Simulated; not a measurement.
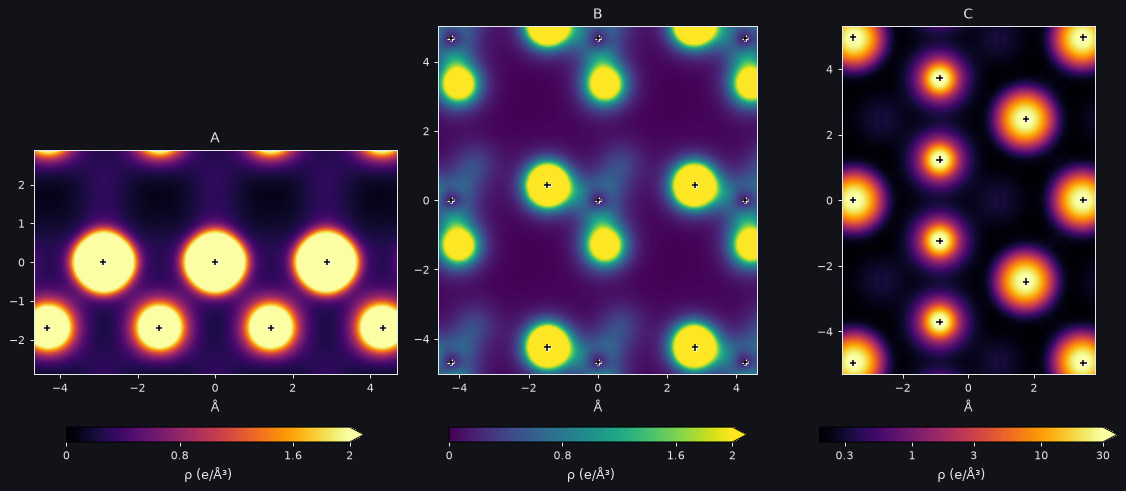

The valence pseudo-density of 3 systems, each on a plane through atoms (crosses mark nuclei in the plane).

Method: DFT PBEsol, scalar-relativistic, plane waves, PAW.

System 1: TaN, the (110) plane of the conventional cell. Space group P-6m2; computed pressure about −5 GPa in this cell.

```
CELL_PARAMETERS angstrom
2.93800 0.00000 0.00000
-1.46900 2.54438 0.00000
0.00000 0.00000 2.88300
ATOMIC_POSITIONS crystal
Ta 0.33333 0.66667 0.50000
N 0.00000 0.00000 0.00000
```

System 2: B2O3, the (110) plane of the conventional cell. Space group Cmc2₁; changed on purpose from its base cell (volume × 1.10, shape and atoms relaxed); computed pressure about −15 GPa in this cell.

System 3: HfZn2, the (011) plane of the conventional cell. Space group Fd-3m; changed on purpose from its base cell (equal strain along all axes, cell held, atoms relaxed: -3.0 %); computed pressure about 14 GPa in this cell.

```xyz
24
Lattice="7.0161 0.0000 0.0000 0.0000 7.0161 0.0000 0.0000 0.0000 7.0161" Properties=species:S:1:pos:R:3 pbc="T T T"
Hf    0.0000    0.0000    0.0000
Hf    3.5080    3.5080    0.0000
Hf    3.5080    0.0000    3.5080
Hf    0.0000    3.5080    3.5080
Hf    1.7540    1.7540    1.7540
Hf    5.2620    5.2620    1.7540
Hf    5.2620    1.7540    5.2620
Hf    1.7540    5.2620    5.2620
Zn    4.3850    0.8770    0.8770
Zn    0.8770    4.3850    0.8770
Zn    0.8770    0.8770    4.3850
Zn    4.3850    4.3850    4.3850
Zn    4.3850    2.6310    2.6310
Zn    0.8770    6.1390    2.6310
Zn    0.8770    2.6310    6.1390
Zn    4.3850    6.1390    6.1390
Zn    6.1390    2.6310    0.8770
Zn    2.6310    6.1390    0.8770
Zn    2.6310    2.6310    4.3850
Zn    6.1390    6.1390    4.3850
Zn    6.1390    0.8770    2.6310
Zn    2.6310    4.3850    2.6310
Zn    2.6310    0.8770    6.1390
Zn    6.1390    4.3850    6.1390
```

Question: Which map belongs to which system?

Answer: Panel A is system 1, TaN: the plane holds Ta and N. Ta–N (2.23 Å): ρ is about 0.55 e/Å³ halfway. Panel B is system 2, B2O3: the plane holds B and O. B–O (1.52 Å): ρ at the midpoint is about 1.5 e/Å³. Panel C is system 3, HfZn2: the plane holds Hf and Zn. Zn–Zn (2.48 Å): the density is about 0.32 e/Å³ at the midpoint.

Wall-clock times: PBEsol single point (2 runs, 2 to 6 atoms), 8.9 to 15 s each on one thread; PBEsol fixed-volume relaxation (10 atoms), 68 s on 2 threads. They ran on various Arm Neoverse and Intel Xeon processors. Launch command of the longest: `dft run input.yaml --threads 2 --pin off --max-ram 5120MiB --backend cpu --events-out ev --progress --plain --runs-dir out`. This isn't a like-for-like benchmark. The hosts were shared with other jobs. The program was a development build.
